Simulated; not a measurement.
A periodic structure is given below.

```cif
data_structure
_symmetry_space_group_name_H-M 'P 1'
_symmetry_Int_Tables_number 1
_cell_length_a 3.8942
_cell_length_b 3.8942
_cell_length_c 3.8942
_cell_angle_alpha 90.076
_cell_angle_beta 90.076
_cell_angle_gamma 89.924
_cell_volume 59.05
loop_
_atom_site_label
_atom_site_type_symbol
_atom_site_fract_x
_atom_site_fract_y
_atom_site_fract_z
_atom_site_occupancy
Ba1 Ba 0.50000 0.50000 0.50000 1
Ti1 Ti 0.00000 0.00000 0.00000 1
O1 O 0.00001 0.00001 0.49999 1
O2 O 0.50001 0.00001 0.99999 1
O3 O 0.00001 0.50001 0.99999 1
```

Give a crystallographic description of this input.

Answer. The structure is one of BaTiO$_{3}$. Strictly the space group is R-3m (No. 166, within 0.01 Å). It is a distorted form of a primitive cubic structure, space group Pm-3m (No. 221) within 0.25 Å: cubic perovskite. Atoms per cell: 5 (1 Ba, 1 Ti, 3 O). Ba bonds to twelve O in a cuboctahedral arrangement at 2.75 Å. Each Ti has six O in an octahedral arrangement at 1.95 Å. O bonds to four Ba and two Ti in a distorted octahedral arrangement (2.75 Å to Ba, 1.95 Å to Ti). The bonds build a three-dimensional framework.

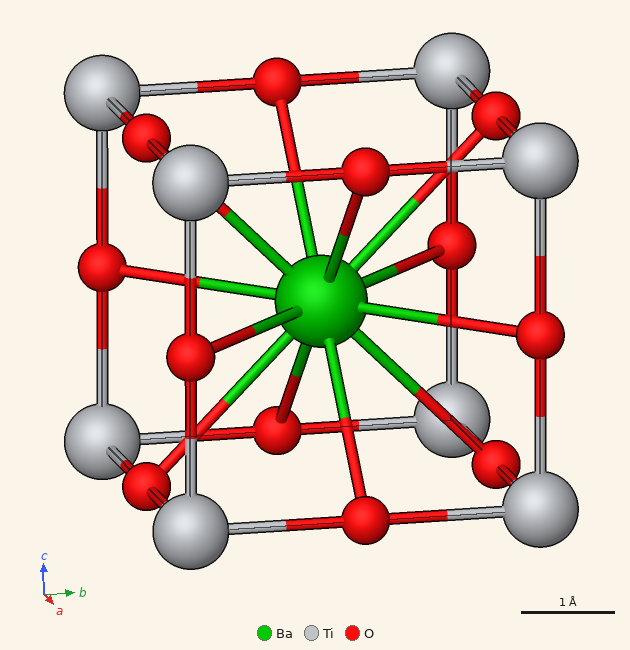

Shown here is a ball-and-stick view of the crystal, taken slightly off an axis. The unit cell is outlined; an atom on or near a face, edge or corner is repeated at each equivalent position.

Starting structure: a structure listed in the Materials Project. Later steps of the study changed the cell or its atoms. The atoms were relaxed in a fixed cell with DFT r2SCAN+U, scalar-relativistic, plane waves, PAW.

At this level of theory the cell isn't at rest (compressed, at 18 GPa), so its distances can differ from those at equilibrium, the more so the softer the solid.

Cost: the r2SCAN+U relaxation behind this (5 atoms in its input) took 87 s of wall time on one thread of Arm Neoverse V2, with a peak memory of 0.49 GiB. Command: `dft run input.yaml --threads 1 --pin off --max-ram 2560MiB --backend cpu --events-out ev --progress --plain --runs-dir out`. The host was shared, and the program was a development build.
